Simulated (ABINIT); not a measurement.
## SnTe: geometry relaxation (part 2 of 2)

Continued. System: SnTe (Pm-3m, 2 atoms in the cell). Method: Kohn-Sham DFT of a periodic cell, PBE, JTH PAW PBE v2.0, no spin polarisation (ABINIT 10.8.3); cutoff 598.65 eV, 5×5×5 k-mesh, fermi-dirac of 0.05 eV. The structure derives from a Materials Project entry.

Geometry of the input (Å; fractional positions):
```
3.9047  0.0000  0.0000
0.0000  3.9047  0.0000
0.0000  0.0000  3.9047
Te 0.5000  0.5000  0.5000
Sn 0.0000  0.0000  0.0000
```

**Output, continued**
```
 Cartesian coordinates (xcart) [bohr]
  3.68725059733315E+00  3.68725059733315E+00  3.68725059733315E+00
  0.00000000000000E+00  0.00000000000000E+00  0.00000000000000E+00
 Reduced coordinates (xred)
  5.00000000000000E-01  5.00000000000000E-01  5.00000000000000E-01
  0.00000000000000E+00  0.00000000000000E+00  0.00000000000000E+00
 Cartesian forces (fcart) [Ha/bohr]; max,rms= 0.00000E+00 0.00000E+00 (free atoms)
 -0.00000000000000E+00 -0.00000000000000E+00 -0.00000000000000E+00
 -0.00000000000000E+00 -0.00000000000000E+00 -0.00000000000000E+00
 Gradient of E wrt nuclear positions in reduced coordinates (gred)
  0.00000000000000E+00  0.00000000000000E+00  0.00000000000000E+00
  0.00000000000000E+00  0.00000000000000E+00  0.00000000000000E+00
 Scale of Primitive Cell (acell) [bohr]
  7.37450119466631E+00  7.37450119466631E+00  7.37450119466631E+00
 Real space primitive translations (rprimd) [bohr]
  7.37450119466631E+00  0.00000000000000E+00  0.00000000000000E+00
  0.00000000000000E+00  7.37450119466631E+00  0.00000000000000E+00
  0.00000000000000E+00  0.00000000000000E+00  7.37450119466631E+00
 Unitary Cell Volume (ucvol) [Bohr^3]=  4.01049473878167E+02
 Angles (23,13,12)= [degrees]
  9.00000000000000E+01  9.00000000000000E+01  9.00000000000000E+01
 Lengths [Bohr]
  7.37450119466631E+00  7.37450119466631E+00  7.37450119466631E+00
 Stress tensor in cartesian coordinates (strten) [Ha/bohr^3]
  1.68553995955958E-05  0.00000000000000E+00  0.00000000000000E+00
  0.00000000000000E+00  1.68553995956063E-05  0.00000000000000E+00
  0.00000000000000E+00  0.00000000000000E+00  1.68553995956201E-05
 Total energy (etotal) [Ha]= -7.80393351370617E+01

 Difference of energy with previous step (new-old):
           Absolute (Ha)=-1.15758E-05
           Relative     =-1.48333E-07

--- Iteration: ( 3/50) Internal Cycle: (1/1)
--------------------------------------------------------------------------------

---SELF-CONSISTENT-FIELD CONVERGENCE--------------------------------------------

--- !BeginCycle
iteration_state: {dtset: 1, itime: 3, icycle: 1, }
solver: {iscf: 17, nstep: 80, nline: 4, wfoptalg: 10, }
tolerances: {tolvrs: 1.00E-10, }
...

     iter   Etot(hartree)      deltaE(h)  residm     nres2
 ETOT  1  -78.043252049767    -7.804E+01 9.879E-02 8.662E-01
 ETOT  2  -78.039341073454     3.911E-03 1.921E-05 4.303E-02
 ETOT  3  -78.039360506901    -1.943E-05 2.007E-05 1.462E-02
 ETOT  4  -78.039371762335    -1.126E-05 1.040E-06 5.943E-05
 ETOT  5  -78.039371895374    -1.330E-07 2.032E-08 1.103E-05
 ETOT  6  -78.039371923986    -2.861E-08 4.823E-09 2.704E-07
 ETOT  7  -78.039371925387    -1.401E-09 7.731E-09 3.304E-08
 ETOT  8  -78.039371925654    -2.666E-10 1.159E-09 2.219E-09
 ETOT  9  -78.039371925647     7.248E-12 1.227E-09 1.718E-10
 ETOT 10  -78.039371925646     9.095E-13 3.501E-10 1.860E-11

 At SCF step   10       nres2   =  1.86E-11 < tolvrs=  1.00E-10 =>converged.

 Cartesian components of stress tensor (hartree/bohr^3)
  sigma(1 1)= -3.76100708E-07  sigma(3 2)=  0.00000000E+00
  sigma(2 2)= -3.76100708E-07  sigma(3 1)=  0.00000000E+00
  sigma(3 3)= -3.76100707E-07  sigma(2 1)=  0.00000000E+00

--- !ResultsGS
iteration_state: {dtset: 1, itime: 3, icycle: 1, }
comment   : Summary of ground state results
lattice_vectors:
- [  7.3471734,   0.0000000,   0.0000000, ]
- [  0.0000000,   7.3471734,   0.0000000, ]
- [  0.0000000,   0.0000000,   7.3471734, ]
lattice_lengths: [   7.34717,    7.34717,    7.34717, ]
lattice_angles: [ 90.000,  90.000,  90.000, ] # degrees, (23, 13, 12)
lattice_volume:   3.9660746E+02
convergence: {deltae:  9.095E-13, res2:  1.860E-11, residm:  3.501E-10, diffor: null, }
etotal    :  -7.80393719E+01
entropy   :   0.00000000E+00
fermie    :  -3.41980751E-02
cartesian_stress_tensor: # hartree/bohr^3
- [ -3.76100708E-07,   0.00000000E+00,   0.00000000E+00, ]
- [  0.00000000E+00,  -3.76100708E-07,   0.00000000E+00, ]
- [  0.00000000E+00,   0.00000000E+00,  -3.76100707E-07, ]
pressure_GPa:   1.1065E-02
xred      :
- [  5.0000E-01,   5.0000E-01,   5.0000E-01, Te]
- [  0.0000E+00,   0.0000E+00,   0.0000E+00, Sn]
cartesian_forces: # hartree/bohr
- [ -0.00000000E+00,  -0.00000000E+00,  -0.00000000E+00, ]
- [ -0.00000000E+00,  -0.00000000E+00,  -0.00000000E+00, ]
force_length_stats: {min:   0.00000000E+00, max:   0.00000000E+00, mean:   0.00000000E+00, }
...

 Integrated electronic density in atomic spheres:
 ------------------------------------------------
 Atom  Sphere_radius  Integrated_density
    1        2.31107          3.07527220
    2        2.51086         11.75126206

---OUTPUT-----------------------------------------------------------------------

 Cartesian coordinates (xcart) [bohr]
  3.67358672184073E+00  3.67358672184073E+00  3.67358672184073E+00
  0.00000000000000E+00  0.00000000000000E+00  0.00000000000000E+00
 Reduced coordinates (xred)
  5.00000000000000E-01  5.00000000000000E-01  5.00000000000000E-01
  0.00000000000000E+00  0.00000000000000E+00  0.00000000000000E+00
 Cartesian forces (fcart) [Ha/bohr]; max,rms= 0.00000E+00 0.00000E+00 (free atoms)
 -0.00000000000000E+00 -0.00000000000000E+00 -0.00000000000000E+00
 -0.00000000000000E+00 -0.00000000000000E+00 -0.00000000000000E+00
 Gradient of E wrt nuclear positions in reduced coordinates (gred)
  0.00000000000000E+00  0.00000000000000E+00  0.00000000000000E+00
  0.00000000000000E+00  0.00000000000000E+00  0.00000000000000E+00
 Scale of Primitive Cell (acell) [bohr]
  7.34717344368146E+00  7.34717344368146E+00  7.34717344368145E+00
 Real space primitive translations (rprimd) [bohr]
  7.34717344368146E+00  0.00000000000000E+00  0.00000000000000E+00
  0.00000000000000E+00  7.34717344368146E+00  0.00000000000000E+00
  0.00000000000000E+00  0.00000000000000E+00  7.34717344368145E+00
 Unitary Cell Volume (ucvol) [Bohr^3]=  3.96607458227987E+02
 Angles (23,13,12)= [degrees]
  9.00000000000000E+01  9.00000000000000E+01  9.00000000000000E+01
 Lengths [Bohr]
  7.34717344368146E+00  7.34717344368146E+00  7.34717344368145E+00
 Stress tensor in cartesian coordinates (strten) [Ha/bohr^3]
 -3.76100707539379E-07  0.00000000000000E+00  0.00000000000000E+00
  0.00000000000000E+00 -3.76100707522031E-07  0.00000000000000E+00
  0.00000000000000E+00  0.00000000000000E+00 -3.76100707459581E-07
 Total energy (etotal) [Ha]= -7.80393719256459E+01

 Difference of energy with previous step (new-old):
           Absolute (Ha)=-3.67886E-05
           Relative     =-4.71411E-07

--- Iteration: ( 4/50) Internal Cycle: (1/1)
--------------------------------------------------------------------------------

---SELF-CONSISTENT-FIELD CONVERGENCE--------------------------------------------

--- !BeginCycle
iteration_state: {dtset: 1, itime: 4, icycle: 1, }
solver: {iscf: 17, nstep: 80, nline: 4, wfoptalg: 10, }
tolerances: {tolvrs: 1.00E-10, }
...

     iter   Etot(hartree)      deltaE(h)  residm     nres2
 ETOT  1  -78.039373762663    -7.804E+01 9.527E-09 4.080E-04
 ETOT  2  -78.039371932266     1.830E-06 3.409E-09 2.102E-05
 ETOT  3  -78.039371939131    -6.865E-09 6.072E-10 7.060E-06
 ETOT  4  -78.039371943525    -4.394E-09 4.962E-10 2.990E-08
 ETOT  5  -78.039371943593    -6.831E-11 9.140E-11 4.355E-09
 ETOT  6  -78.039371943601    -8.100E-12 2.656E-11 1.188E-10
 ETOT  7  -78.039371943600     1.592E-12 9.119E-12 1.784E-11

 At SCF step    7       nres2   =  1.78E-11 < tolvrs=  1.00E-10 =>converged.

 Cartesian components of stress tensor (hartree/bohr^3)
  sigma(1 1)=  3.24962123E-09  sigma(3 2)=  0.00000000E+00
  sigma(2 2)=  3.24962122E-09  sigma(3 1)=  0.00000000E+00
  sigma(3 3)=  3.24962121E-09  sigma(2 1)=  0.00000000E+00

--- !ResultsGS
iteration_state: {dtset: 1, itime: 4, icycle: 1, }
comment   : Summary of ground state results
lattice_vectors:
- [  7.3477634,   0.0000000,   0.0000000, ]
- [  0.0000000,   7.3477634,   0.0000000, ]
- [  0.0000000,   0.0000000,   7.3477634, ]
lattice_lengths: [   7.34776,    7.34776,    7.34776, ]
lattice_angles: [ 90.000,  90.000,  90.000, ] # degrees, (23, 13, 12)
lattice_volume:   3.9670301E+02
convergence: {deltae:  1.592E-12, res2:  1.784E-11, residm:  9.119E-12, diffor: null, }
etotal    :  -7.80393719E+01
entropy   :   0.00000000E+00
fermie    :  -3.42444075E-02
cartesian_stress_tensor: # hartree/bohr^3
- [  3.24962123E-09,   0.00000000E+00,   0.00000000E+00, ]
- [  0.00000000E+00,   3.24962122E-09,   0.00000000E+00, ]
- [  0.00000000E+00,   0.00000000E+00,   3.24962121E-09, ]
pressure_GPa:  -9.5607E-05
xred      :
- [  5.0000E-01,   5.0000E-01,   5.0000E-01, Te]
- [  0.0000E+00,   0.0000E+00,   0.0000E+00, Sn]
cartesian_forces: # hartree/bohr
- [ -0.00000000E+00,  -0.00000000E+00,  -0.00000000E+00, ]
- [ -0.00000000E+00,  -0.00000000E+00,  -0.00000000E+00, ]
force_length_stats: {min:   0.00000000E+00, max:   0.00000000E+00, mean:   0.00000000E+00, }
...

 Integrated electronic density in atomic spheres:
 ------------------------------------------------
 Atom  Sphere_radius  Integrated_density
    1        2.31107          3.07575784
    2        2.51086         11.75155554

---OUTPUT-----------------------------------------------------------------------

 Cartesian coordinates (xcart) [bohr]
  3.67388172242961E+00  3.67388172242961E+00  3.67388172242961E+00
  0.00000000000000E+00  0.00000000000000E+00  0.00000000000000E+00
 Reduced coordinates (xred)
  5.00000000000000E-01  5.00000000000000E-01  5.00000000000000E-01
  0.00000000000000E+00  0.00000000000000E+00  0.00000000000000E+00
 Cartesian forces (fcart) [Ha/bohr]; max,rms= 0.00000E+00 0.00000E+00 (free atoms)
 -0.00000000000000E+00 -0.00000000000000E+00 -0.00000000000000E+00
 -0.00000000000000E+00 -0.00000000000000E+00 -0.00000000000000E+00
 Gradient of E wrt nuclear positions in reduced coordinates (gred)
  0.00000000000000E+00  0.00000000000000E+00  0.00000000000000E+00
  0.00000000000000E+00  0.00000000000000E+00  0.00000000000000E+00
 Scale of Primitive Cell (acell) [bohr]
  7.34776344485921E+00  7.34776344485921E+00  7.34776344485922E+00
 Real space primitive translations (rprimd) [bohr]
  7.34776344485921E+00  0.00000000000000E+00  0.00000000000000E+00
  0.00000000000000E+00  7.34776344485921E+00  0.00000000000000E+00
  0.00000000000000E+00  0.00000000000000E+00  7.34776344485922E+00
 Unitary Cell Volume (ucvol) [Bohr^3]=  3.96703012386578E+02
 Angles (23,13,12)= [degrees]
  9.00000000000000E+01  9.00000000000000E+01  9.00000000000000E+01
 Lengths [Bohr]
  7.34776344485921E+00  7.34776344485921E+00  7.34776344485922E+00
 Stress tensor in cartesian coordinates (strten) [Ha/bohr^3]
  3.24962122835726E-09  0.00000000000000E+00  0.00000000000000E+00
  0.00000000000000E+00  3.24962122488781E-09  0.00000000000000E+00
  0.00000000000000E+00  0.00000000000000E+00  3.24962121101002E-09
 Total energy (etotal) [Ha]= -7.80393719435995E+01

 Difference of energy with previous step (new-old):
           Absolute (Ha)=-1.79537E-08
           Relative     =-2.30059E-10

 At Broyd/MD step   4, gradients are converged :
  max grad (force/stress) = 3.2496E-07 < tolmxf= 2.0000E-05 ha/bohr (free atoms)

================================================================================

 ----iterations are completed or convergence reached----

 Mean square residual over all n,k,spin=   75.217E-15; max=  91.191E-13
 reduced coordinates (array xred) for    2 atoms
       0.500000000000      0.500000000000      0.500000000000
       0.000000000000      0.000000000000      0.000000000000
 rms dE/dt=  0.0000E+00; max dE/dt=  0.0000E+00; dE/dt below (all hartree)
    1       0.000000000000      0.000000000000      0.000000000000
    2       0.000000000000      0.000000000000      0.000000000000

 cartesian coordinates (angstrom) at end:
    1      1.94413448174388     1.94413448174389     1.94413448174389
    2      0.00000000000000     0.00000000000000     0.00000000000000

 cartesian forces (hartree/bohr) at end:
    1     -0.00000000000000    -0.00000000000000    -0.00000000000000
    2     -0.00000000000000    -0.00000000000000    -0.00000000000000
 frms,max,avg= 0.0000000E+00 0.0000000E+00   0.000E+00  0.000E+00  0.000E+00 h/b

 cartesian forces (eV/Angstrom) at end:
    1     -0.00000000000000    -0.00000000000000    -0.00000000000000
    2     -0.00000000000000    -0.00000000000000    -0.00000000000000
 frms,max,avg= 0.0000000E+00 0.0000000E+00   0.000E+00  0.000E+00  0.000E+00 e/A
 length scales=  7.347763444859  7.347763444859  7.347763444859 bohr
              =  3.888268963488  3.888268963488  3.888268963488 angstroms
 Fermi (or HOMO) energy (hartree) =  -0.03424   Average Vxc (hartree)=  -0.36503
 Eigenvalues (hartree) for nkpt=  10  k points:
 kpt#   1, nband= 14, wtk=  0.00800, kpt=  0.0000  0.0000  0.0000 (reduced coord)
  -0.83268   -0.83268   -0.83117   -0.83117   -0.83117   -0.49297   -0.23180   -0.10144
  -0.10144   -0.10144    0.09415    0.09415    0.16283    0.16283
      occupation numbers for kpt#   1
   2.00000    2.00000    2.00000    2.00000    2.00000    2.00000    2.00000    2.00000
   2.00000    2.00000    0.00000    0.00000    0.00000    0.00000
 prteigrs : prtvol=0 or 1, do not print more k-points.

--- !EnergyTerms
iteration_state     : {dtset: 1, itime: 4, icycle: 1, }
comment             : Components of total free energy in Hartree
kinetic             :  1.41116157627532E+01
hartree             :  2.80375246975374E+01
xc                  : -1.09294042436366E+01
Ewald energy        : -5.39605190174581E+01
psp_core            :  6.85075637296340E+00
local_psp           : -7.65126109841492E+01
PAW spherical_terms :  1.43635971697512E+01
internal            : -7.80390402422386E+01
'-kT*entropy'       : -3.35532137378102E-04
total_energy        : -7.80393757743760E+01
total_energy_eV     : -2.12355959659180E+03
...

--- !EnergyTermsDC
iteration_state     : {dtset: 1, itime: 4, icycle: 1, }
comment             : '"Double-counting" decomposition of free energy'
band_energy         : -1.04813025659748E+01
Ewald energy        : -5.39605190174581E+01
psp_core            :  6.85075637296340E+00
xc_dc               : -3.14102562247708E+01
PAW spherical_terms :  1.09622850237782E+01
internal            : -7.80390364114621E+01
'-kT*entropy'       : -3.35532137378102E-04
total_energy_dc     : -7.80393719435995E+01
total_energy_dc_eV  : -2.12355949235106E+03
...

--- !EnergyTermsWithPAWCore
iteration_state     : {dtset: 1, itime: 4, icycle: 1, }
comment             : 'Components of total free energy, including PAW core contributions'
Total energy        : -1.29719398211407E+04
Total energy DC     : -1.29719398173099E+04
Total energy (eV)   : -3.52984464832682E+05
Total energy DC (eV): -3.52984464728441E+05
...

 Cartesian components of stress tensor (hartree/bohr^3)
  sigma(1 1)=  3.24962123E-09  sigma(3 2)=  0.00000000E+00
  sigma(2 2)=  3.24962122E-09  sigma(3 1)=  0.00000000E+00
  sigma(3 3)=  3.24962121E-09  sigma(2 1)=  0.00000000E+00

-Cartesian components of stress tensor (GPa)         [Pressure= -9.5607E-05 GPa]
- sigma(1 1)=  9.56071574E-05  sigma(3 2)=  0.00000000E+00
- sigma(2 2)=  9.56071573E-05  sigma(3 1)=  0.00000000E+00
- sigma(3 3)=  9.56071569E-05  sigma(2 1)=  0.00000000E+00

== END DATASET(S) ==============================================================
================================================================================

 -outvars: echo values of variables after computation  --------
            acell      7.3477634449E+00  7.3477634449E+00  7.3477634449E+00 Bohr
           etotal     -7.8039371944E+01
            fcart     -0.0000000000E+00 -0.0000000000E+00 -0.0000000000E+00
                      -0.0000000000E+00 -0.0000000000E+00 -0.0000000000E+00
           strten      3.2496212284E-09  3.2496212249E-09  3.2496212110E-09
                       0.0000000000E+00  0.0000000000E+00  0.0000000000E+00
           xangst      1.9441344817E+00  1.9441344817E+00  1.9441344817E+00
                       0.0000000000E+00  0.0000000000E+00  0.0000000000E+00
             xred      5.0000000000E-01  5.0000000000E-01  5.0000000000E-01
                       0.0000000000E+00  0.0000000000E+00  0.0000000000E+00
 Calculation completed.
```

**Trajectory as extended XYZ (Å, eV, eV/Å), 4 frames, from step=0 to step=3**
```
2
Lattice="3.9047 0.0000 0.0000 0.0000 3.9047 0.0000 0.0000 0.0000 3.9047" Properties=species:S:1:pos:R:3:forces:R:3 step=0 energy=-2123.55818
Te    1.9524    1.9524    1.9524    0.0000   0.0000   0.0000
Sn    0.0000    0.0000    0.0000    0.0000   0.0000   0.0000
2
Lattice="3.9024 0.0000 0.0000 0.0000 3.9024 0.0000 0.0000 0.0000 3.9024" Properties=species:S:1:pos:R:3:forces:R:3 step=1 energy=-2123.55849
Te    1.9512    1.9512    1.9512    0.0000   0.0000   0.0000
Sn    0.0000    0.0000    0.0000    0.0000   0.0000   0.0000
2
Lattice="3.8880 0.0000 0.0000 0.0000 3.8880 0.0000 0.0000 0.0000 3.8880" Properties=species:S:1:pos:R:3:forces:R:3 step=2 energy=-2123.55949
Te    1.9440    1.9440    1.9440    0.0000   0.0000   0.0000
Sn    0.0000    0.0000    0.0000    0.0000   0.0000   0.0000
2
Lattice="3.8883 0.0000 0.0000 0.0000 3.8883 0.0000 0.0000 0.0000 3.8883" Properties=species:S:1:pos:R:3:forces:R:3 step=3 energy=-2123.55949
Te    1.9441    1.9441    1.9441    0.0000   0.0000   0.0000
Sn    0.0000    0.0000    0.0000    0.0000   0.0000   0.0000
```

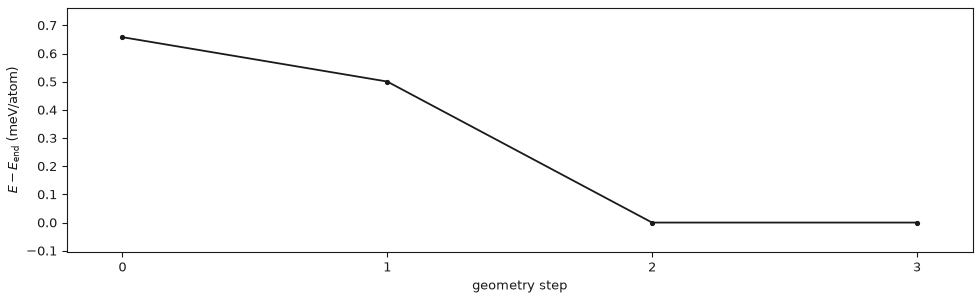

**Figure 1.** Progress of the relaxation, step by step (steps are counted from 0). After 3 geometry steps the energy has fallen by 0.7 meV per atom. All forces vanish by symmetry, so only the cell relaxes. No atom moves by more than 0.005 Å relative to the cell. Cell: a = b = c 3.905 → 3.888 Å (−0.4 %). Volume −1.3 %. Among the contacts that change: Te1–Sn2 3.382 → 3.367 Å. The space group stays Pm-3m (No. 221). (Atoms are counted from 1 in the order of the input.)

Time and hardware: the PBE cell relaxation behind this (2 atoms in its input) needed 33 s of wall time on one thread of Intel Xeon Platinum 8488C (Sapphire Rapids). Command: `abinit run.abi > log 2>&1`. The host was shared with other jobs, which can slow a run.
